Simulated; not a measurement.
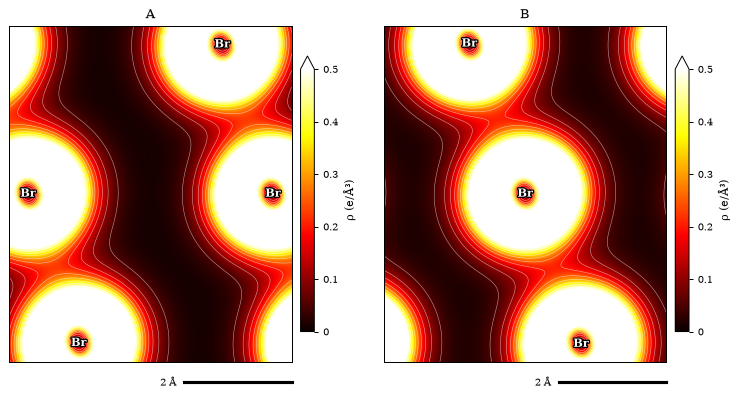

Br. The valence electron density of two cells that differ in size and shape, on the (101̄) plane of each (indices in the axes of the calculation cell), at one length scale and on one colour scale; one has 33.2 and the other 35.1 Å³ an atom.

Method: DFT PBE+D3(BJ), scalar-relativistic, plane waves, PAW.

The density is the valence pseudo-density of a PAW calculation; it isn't the true density close to the nuclei.

The larger cell:

```
Br
1.0
    -1.46905    1.46905    4.06490
     1.46905   -1.46905    4.06490
     1.46905    1.46905   -4.06490
Br
1
Direct
  0.00000 0.00000 0.00000
```

The smaller cell: a = 4.281 Å, b = 4.281 Å, c = 4.281 Å, α = 139.18°, β = 139.18°, γ = 59.10°.

> Which is the denser cell? Describe the effect of the change.

Panel B is the smaller cell, by 5 % in volume. From the larger cell to the smaller, the shortest Br–Br contact goes from 2.94 to 2.99 Å, and the density at its midpoint from 0.23 to 0.21 e/Å³; the pressure goes from −2.7 to −3.7 GPa.

Of two timed runs behind this (PBE+D3(BJ) single point), the shorter took 9.3 s of wall time and the longer 9.7 s, on one thread of Intel Xeon 6975P-C (Granite Rapids). The hosts were shared, and the program was a development build.
